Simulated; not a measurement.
## Single-point calculation of Ga32As15P16F (part 1 of 3)

- system: Ga32As15P16F (defect cell, 64 atoms in the cell)
- method: DFT PBE, scalar-relativistic, plane waves, PAW, spin-polarised

The structure derives from a Materials Project entry.

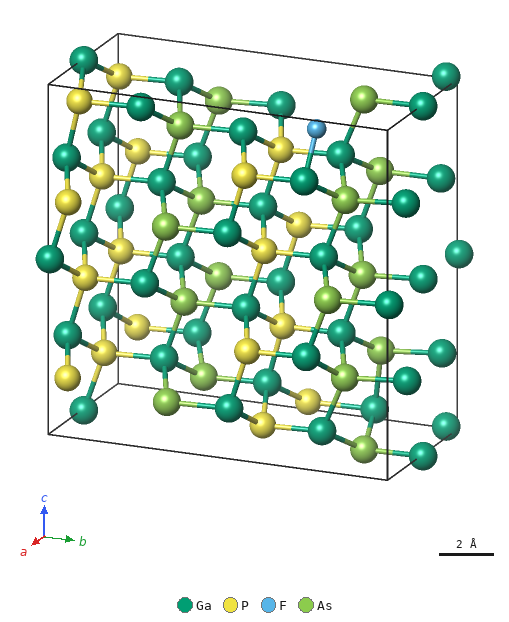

Figure 1. The structure as given in the input (ball-and-stick view of the cell of the calculation, seen slightly off an axis).

### The input
```yaml
crystal:
  lattice:
    - [-7.860437, 1.0e-06, 1.0e-06]
    - [1.965109, 1.134556, -12.83453]
    - [1.0e-06, -13.614677, 0.0]
  atoms:
    - { symbol: Ga, position: [0.6230794411, 0.496675043, 0.8754823711] }
    - { symbol: Ga, position: [0.1253262639, 0.5069357245, 0.8796779311] }
    - { symbol: Ga, position: [0.3761594583, 0.5045944044, 0.6264482927] }
    - { symbol: Ga, position: [0.2558784801, 0.0045089559, 0.755051021] }
    - { symbol: Ga, position: [0.8739606715, 0.502237646, 0.6231987272] }
    - { symbol: Ga, position: [0.7593776642, 0.0047675691, 0.7566459391] }
    - { symbol: Ga, position: [0.1265280513, 0.5059191276, 0.3750496208] }
    - { symbol: Ga, position: [0.0065627368, 0.0064349046, 0.5028831898] }
    - { symbol: Ga, position: [0.6260539709, 0.5058916366, 0.3735241562] }
    - { symbol: Ga, position: [0.5074738872, 0.0041908376, 0.5038024629] }
    - { symbol: Ga, position: [0.8791280244, 0.5081776861, 0.12356338] }
    - { symbol: Ga, position: [0.7585081988, 0.0081236142, 0.2498066194] }
    - { symbol: Ga, position: [0.3595765465, 0.5140197954, 0.1223324397] }
    - { symbol: Ga, position: [0.2591368326, 0.008251655, 0.2563964253] }
    - { symbol: Ga, position: [0.5222180955, 0.0066517549, 0.0004319682] }
    - { symbol: Ga, position: [0.0354125837, -0.0256353989, 0.0102349493], spin: 0.2 }
    - { symbol: Ga, position: [0.825389253, 0.2370736303, 0.9412714661] }
    - { symbol: Ga, position: [0.3152696543, 0.2451427695, 0.93982956] }
    - { symbol: Ga, position: [0.5633408697, 0.2441445041, 0.6895680762] }
    - { symbol: Ga, position: [0.4311755897, 0.7447585503, 0.8138822485] }
    - { symbol: Ga, position: [0.0641474836, 0.2475745622, 0.6896216703] }
    - { symbol: Ga, position: [0.9135938226, 0.7367032109, 0.8071781803], spin: 0.2 }
    - { symbol: Ga, position: [0.3155247102, 0.2489604731, 0.4396898174] }
    - { symbol: Ga, position: [0.1812004225, 0.7464778832, 0.5654442387] }
    - { symbol: Ga, position: [0.8142382566, 0.246512818, 0.4369716072] }
    - { symbol: Ga, position: [0.683420669, 0.7467505572, 0.5589891855] }
    - { symbol: Ga, position: [0.0654781086, 0.2468961518, 0.1870005065] }
    - { symbol: Ga, position: [0.9436235691, 0.7488523921, 0.3114139226] }
    - { symbol: Ga, position: [0.5631225345, 0.2516263354, 0.1867798767] }
    - { symbol: Ga, position: [0.4405408858, 0.748993856, 0.306289139] }
    - { symbol: Ga, position: [0.6638840675, 0.7379334847, 0.0575492949], spin: 0.2 }
    - { symbol: Ga, position: [0.1503279699, 0.7874247797, 0.0516272759], spin: 0.2 }
    - { symbol: P, position: [0.7971899655, 0.0506878799, 0.9296400931] }
    - { symbol: P, position: [0.2789935912, 0.061172825, 0.926067541] }
    - { symbol: P, position: [0.5217282701, 0.0604152536, 0.6757337586] }
    - { symbol: P, position: [0.3906686022, 0.5607122704, 0.7982207253] }
    - { symbol: P, position: [0.0211656201, 0.0632104178, 0.6748956355] }
    - { symbol: P, position: [0.8862024541, 0.5555521969, 0.7958607394] }
    - { symbol: P, position: [0.2738573194, 0.0657337353, 0.4269569841] }
    - { symbol: P, position: [0.1401265634, 0.5626015797, 0.547352626] }
    - { symbol: P, position: [0.7704548989, 0.0626447007, 0.4225590719] }
    - { symbol: P, position: [0.6394364442, 0.5631070804, 0.5455740479] }
    - { symbol: P, position: [0.0260105644, 0.0626696831, 0.1730392899] }
    - { symbol: P, position: [0.8918236404, 0.5648132064, 0.2959385542] }
    - { symbol: P, position: [0.5216226001, 0.0668969772, 0.1723829431] }
    - { symbol: P, position: [0.3898581776, 0.5653968061, 0.2949535051] }
    - { symbol: P, position: [0.6332335272, 0.5571833622, 0.0459804419] }
    - { symbol: P, position: [0.1302343102, 0.5874131312, 0.0439740561] }
    - { symbol: F, position: [0.8442606868, 0.7591160633, 0.949935134], spin: 0.2 }
    - { symbol: As, position: [0.444693813, 0.8170536103, 0.9836599815] }
    - { symbol: As, position: [0.6933060351, 0.8138731677, 0.7318290753] }
    - { symbol: As, position: [0.5872576609, 0.3046370543, 0.8627541066] }
    - { symbol: As, position: [0.1913254759, 0.8118402718, 0.7417081358] }
    - { symbol: As, position: [0.08441721, 0.3144139627, 0.8620349951] }
    - { symbol: As, position: [0.4474421846, 0.8131339406, 0.482347871] }
    - { symbol: As, position: [0.3317700197, 0.3139275822, 0.6119860886] }
    - { symbol: As, position: [0.9528705018, 0.8149868681, 0.4842127082] }
    - { symbol: As, position: [0.8288184472, 0.3115398862, 0.6095662615] }
    - { symbol: As, position: [0.2061876951, 0.817934455, 0.2313652892] }
    - { symbol: As, position: [0.0817822311, 0.3140277492, 0.3597872759] }
    - { symbol: As, position: [0.713637643, 0.8155016194, 0.2274799708] }
    - { symbol: As, position: [0.5810982682, 0.3151411503, 0.3596453219] }
    - { symbol: As, position: [0.8334373716, 0.3156498465, 0.1098522612] }
    - { symbol: As, position: [0.3270085115, 0.3201921024, 0.1089783147] }
magnetization:
  spin_polarized: true
basis:
  ecutwfc: 420
  fft_grid_basis: typed
kpoints:
  mp_grid: { grid: [2, 1, 1] }
hamiltonian:
  xc: pbe
  pseudopotentials: { kind: paw }
scf:
  occupations: { method: gaussian, width: 0.05 }
output:
  forces: true
  stress: false
  eigenvalues: true
  bader: true
  write_density: true
  volumetric_format: npy
  populations: true
```

Machine: 8 threads of Arm Neoverse V1, 24 GiB of memory available, shared host.

Command:
```bash
dft run input.yaml --threads 8 --pin off --max-ram 16384MiB --backend cpu --events-out ev --progress --plain --runs-dir out
```

### Log
```
Engine: dft, aarch64-unknown-linux-gnu
Pseudopotentials: kind: paw
Pseudopotential: Ga, paw, valence charge 13, recommended cutoff 420 eV (normal), Ga.paw
Pseudopotential: P, paw, valence charge 5, recommended cutoff 420 eV (normal), P.paw
Pseudopotential: F, paw, valence charge 7, recommended cutoff 420 eV (normal), F.paw
Pseudopotential: As, paw, valence charge 15, recommended cutoff 420 eV (normal), As.paw
Functional definition: PBE
  parameter kappa = 0.804
  parameter beta = 0.06672455060314922
  exchange = pbe_x(kappa = kappa, mu = beta*pi^2/3)
  correlation = pbe_c(beta = beta)
Crystal: 64 atoms, lattice volume = 1373.517 Å³
Basis set: ecut = 420 eV, 26857 PW (Γ), exchange–correlation on 108×180×192 points (8 copies of the dense FFT grid, shifted against one another)
Bands: 438, of which v1, the nominal top of the filled ones, is band 364 counted from 1 (363 counted from 0)
Symmetry: 1 space group operations
Space group: P1 (ITA 1), of the structure as read, at distance tolerance 1.1e-4 Å
Magnetic group: BNS 1.1 (UNI 1), of the structure as read, at distance tolerance 1.1e-4 Å
k-points: 2
Non-local potential: Ga, projectors of the file, l = 0: 2, l = 1: 2, l = 2: 3, l = 3: 1
Non-local potential: P, projectors of the file, l = 0: 2, l = 1: 2, l = 2: 2
Non-local potential: F, projectors of the file, l = 0: 2, l = 1: 2, l = 2: 1
Non-local potential: As, projectors of the file, l = 0: 2, l = 1: 2, l = 2: 3, l = 3: 1
PAW form: soft (Blöchl's): semilocal exchange-correlation on the pseudo side does not see the compensation charge
PAW one-centre angular grid: Ga, 590 points (default); XC on 64 Gauss nodes
PAW one-centre angular grid: P, 110 points (default); XC on 64 Gauss nodes
PAW one-centre angular grid: F, 110 points (default); XC on 64 Gauss nodes
PAW one-centre angular grid: As, 590 points (default); XC on 64 Gauss nodes
Initial density: superposition of atomic densities (chi_scale 0.1, normalization cell, long waves 18 % of neutral atoms (reshape's long-wave potential 1.18 eV rms, cloud 1.79 Å wide))
Starting moments: Σ|m| = 1 μB on 5 of 64 sites
Initial wavefunctions: pseudopotential atomic-orbital guess
Functional: x = pbe(κ = 0.804, μ = 0.2195149727645171), c = pbe(β = 0.06672455060314922)
SCF iter   1: F=—  HF=-206874.867533 eV  |F-HF|=—  |Δ(HF+E_count)|=         —  Δρ=6.81e-2 (↑6.81e-2 ↓6.44e-2)  dr2=5.72e2  dr2_m=3.71e-1  M=0.020 μB ∫|m|=0.071 μB  β_m=0.30  ethr=3.10e-3  ⟨swp⟩=7.5  Hψ=7539  notcnv=0  defer=33
preconditioner: auto → Kerker (q_TF=auto, 2.454 Å⁻¹)  [metal: Δε(μ)=0.045 eV  Ē_g=13.716 eV  σ=0.050 eV  W_gap=0.47  n_scr=332 (ndim 8)  ℏωp=24.1 eV  f_vac=0.000  D(μ)=33.05/eV (n_scr^D=214)]
spin=Collinear: Kerker preconditioning applied to the charge; magnetization (m = ρ↑ − ρ↓) channel mixes plain (no charge-response kernel on spin).
SCF iter   2: F=—  HF=-206829.483346 eV  |F-HF|=—  |Δ(HF+E_count)|=    4.54e1  Δρ=2.37e-2 (↑2.22e-2 ↓2.37e-2)  dr2=4.92e1  dr2_m=1.79e-1  M=0.000 μB ∫|m|=0.075 μB  β_m=0.30  ethr=3.10e-3  ⟨swp⟩=5.0  Hψ=5863  notcnv=0  defer=268
preconditioner: auto → Resta (q_TF=auto, 2.454 Å⁻¹)  ε∞=4.0  [insulator: Δε(μ)=0.310 eV  Ē_g=13.842 eV  σ=0.050 eV  W_gap=1.00  n_scr=332 (ndim 8)  ℏωp=24.1 eV  f_vac=0.000  D(μ)=0.00/eV (n_scr^D=0)  ε∞_Penn≈4.0]
spin=Collinear: Resta preconditioning applied to the charge; magnetization (m = ρ↑ − ρ↓) channel mixes plain (no charge-response kernel on spin).
SCF iter   3: F=—  HF=-206822.728015 eV  |F-HF|=—  |Δ(HF+E_count)|=    6.76e0  Δρ=1.40e-2 (↑1.33e-2 ↓1.40e-2)  dr2=1.72e1  dr2_m=8.94e-2  M=0.000 μB ∫|m|=0.062 μB  β_m=0.30  ethr=3.10e-3  ⟨swp⟩=4.8  Hψ=4245  notcnv=0  defer=265
SCF iter   4: F=—  HF=-206819.595646 eV  |F-HF|=—  |Δ(HF+E_count)|=    3.13e0  Δρ=6.87e-3 (↑6.87e-3 ↓6.25e-3)  dr2=3.25e0  dr2_m=4.51e-2  M=0.000 μB ∫|m|=0.049 μB  β_m=0.30  ethr=2.36e-3  ⟨swp⟩=6.2  Hψ=3906  notcnv=0  defer=268
SCF iter   5: F=—  HF=-206819.070800 eV  |F-HF|=—  |Δ(HF+E_count)|=   5.25e-1  Δρ=2.81e-3 (↑2.81e-3 ↓2.36e-3)  dr2=4.35e-1  dr2_m=2.30e-2  M=0.000 μB ∫|m|=0.034 μB  β_m=0.30  ethr=4.47e-4  ⟨swp⟩=5.2  Hψ=3517  notcnv=0  defer=275
SCF iter   6: F=—  HF=-206819.039725 eV  |F-HF|=—  |Δ(HF+E_count)|=   3.11e-2  Δρ=1.74e-3 (↑1.74e-3 ↓1.69e-3)  dr2=1.44e-1  dr2_m=1.17e-2  M=0.000 μB ∫|m|=0.029 μB  β_m=0.30  ethr=5.98e-5  ⟨swp⟩=4.0  Hψ=2037  notcnv=0  defer=275
Mixer restart at iter 6: flushing history
spin-set hold released at iteration 6 (site moments contracting): the magnetisation degrees of freedom join the quasi-Newton model from the next iteration; the mixer history was flushed
SCF iter   7: F=—  HF=-206819.037936 eV  |F-HF|=—  |Δ(HF+E_count)|=   1.79e-3  Δρ=1.28e-3 (↑1.28e-3 ↓1.26e-3)  dr2=8.54e-2  dr2_m=5.94e-3  M=0.000 μB ∫|m|=0.020 μB  β_m=0.65  ethr=1.98e-5  ⟨swp⟩=1.0  Hψ=1881  notcnv=0  defer=275
SCF iter   8: F=—  HF=-206819.050153 eV  |F-HF|=—  |Δ(HF+E_count)|=   1.22e-2  Δρ=2.63e-4 (↑2.36e-4 ↓2.63e-4)  dr2=4.68e-3  dr2_m=1.82e-5  M=0.000 μB ∫|m|=0.004 μB  β_m=0.76  ethr=1.17e-5  ⟨swp⟩=3.2  Hψ=2660  notcnv=0  defer=275
SCF iter   9: F=—  HF=-206819.052708 eV  |F-HF|=—  |Δ(HF+E_count)|=   2.56e-3  Δρ=1.38e-4 (↑1.37e-4 ↓1.38e-4)  dr2=9.57e-4  dr2_m=9.65e-6  M=0.000 μB ∫|m|=0.001 μB  β_m=0.74  ethr=6.43e-7  ⟨swp⟩=2.8  Hψ=3138  notcnv=0  defer=275
SCF iter  10: F=—  HF=-206819.053086 eV  |F-HF|=—  |Δ(HF+E_count)|=   3.77e-4  Δρ=4.98e-5 (↑4.98e-5 ↓4.71e-5)  dr2=1.21e-4  dr2_m=1.84e-6  M=0.000 μB ∫|m|=0.000 μB  β_m=0.71  ethr=1.31e-7  ⟨swp⟩=3.0  Hψ=2808  notcnv=0  defer=275
SCF iter  11: F=—  HF=-206819.053107 eV  |F-HF|=—  |Δ(HF+E_count)|=   2.14e-5  Δρ=1.91e-5 (↑1.59e-5 ↓1.91e-5)  dr2=1.43e-5  dr2_m=2.19e-7  M=0.000 μB ∫|m|=0.000 μB  β_m=0.76  ethr=1.67e-8  ⟨swp⟩=3.0  Hψ=2950  notcnv=0  defer=275
SCF iter  12: F=—  HF=-206819.053285 eV  |F-HF|=—  |Δ(HF+E_count)|=   1.78e-4  Δρ=4.69e-6 (↑4.15e-6 ↓4.69e-6)  dr2=1.33e-6  dr2_m=1.04e-8  M=0.000 μB ∫|m|=0.000 μB  β_m=0.88  ethr=1.96e-9  ⟨swp⟩=2.0  Hψ=2707  notcnv=0  defer=275
SCF iter  13: F=—  HF=-206819.053287 eV  |F-HF|=—  |Δ(HF+E_count)|=   2.15e-6  Δρ=1.46e-6 (↑1.36e-6 ↓1.46e-6)  dr2=1.95e-7  dr2_m=3.15e-10  M=0.000 μB ∫|m|=0.000 μB  β_m=0.81  ethr=1.83e-10  ⟨swp⟩=2.5  Hψ=2969  notcnv=0  defer=275
SCF iter  14: F=-206819.053287 eV  HF=-206819.053287 eV  |F-HF|=1.75e-10  |Δ(HF+E_count)|=   4.92e-8  Δρ=5.82e-7 (↑5.82e-7 ↓5.81e-7)  dr2=2.12e-8  dr2_m=5.95e-11  M=0.000 μB ∫|m|=0.000 μB  ethr=1.37e-11  ⟨swp⟩=15.2  Hψ=11821  notcnv=0
SCF 1 converged in 14 iterations: F = -206819.053287 eV  dr2 = 2.12e-8
  greatest PAW one-centre occupation: 0.999 electrons in one spin orbital (limit 2), on the As atom at site 58 (counted from 0), in its partial waves of l = 2
```

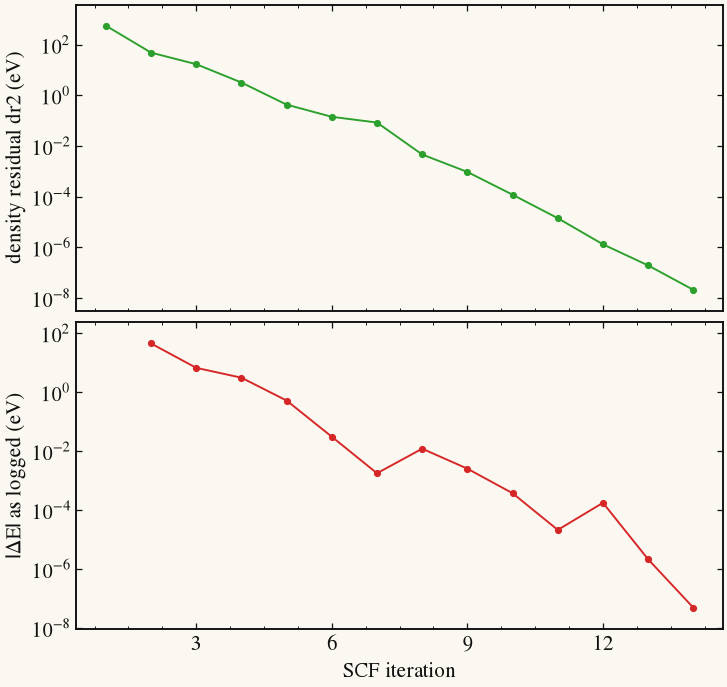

Figure 2. Convergence of the self-consistent field: density residual dr2 and size of the energy change against the SCF iteration. The residual falls at every step.

```
WARN: the starting moments were not kept: the SCF closed with an absolute magnetisation of 6.2e-6 μB, where they sum to 1 μB in size (5 sites). That is at most 0.1 of that sum. Measured as dr2_m measures the in/out step, that magnetisation stands 3.1e-13 eV from none, at or under the dr2_threshold of 1.0e-7 eV: it is no larger than a step whose dr2_m would equal this threshold. The system may hold no moment; this SCF shows only that its start led to no more than that. To try another start: raise the starting moments (crystal.atoms[].spin, magnetization.per_species, magnetization.initial_magnetization, or on a non-collinear deck that types none of these the spinor_matrix: blocks that start its atoms; where the total moment is fixed, keep their sum and leave initial_magnetization as it is; typed ones take the place of any that the run laid by itself, positive ones on a crystal's lanthanoids without a Hubbard term where scf.initial_density.shell_occupations: [] is typed) or, if the notice of its spin-set hold's release reads "site moments contracting" or "site moments show no strong build", lengthen the hold (scf.mixing.spin_hold: { on: { confirm: 4 } }). Each may lead to a state that holds a moment. A second SCF, from the converged charge density, with the starting moments and any scf.initial_density.shell_occupations laid on it anew, would have followed, and was not run: the deck does not ask for one (magnetization.retry_lost_moments is false, the default). To let it run, set magnetization.retry_lost_moments: true and run the deck again, where that key's refused combinations let it; where memory then withholds it, that run's warning says so.
SCF converged after 14 iterations
Magnetization: 0.0000 μB (364.0000 up, 364.0000 down)
Absolute magnetization: 0.0000 μB (∫|ρ↑−ρ↓|, with the PAW one-centre terms)
Spin contamination: 0.0000 ħ² per cell (⟨S²⟩ above its minimum at these occupations)
```

Cost: the run behind this (64 atoms in its input) took 3.4 min of wall time on 8 threads of Arm Neoverse V1. The machine was shared, and the program was a development build.
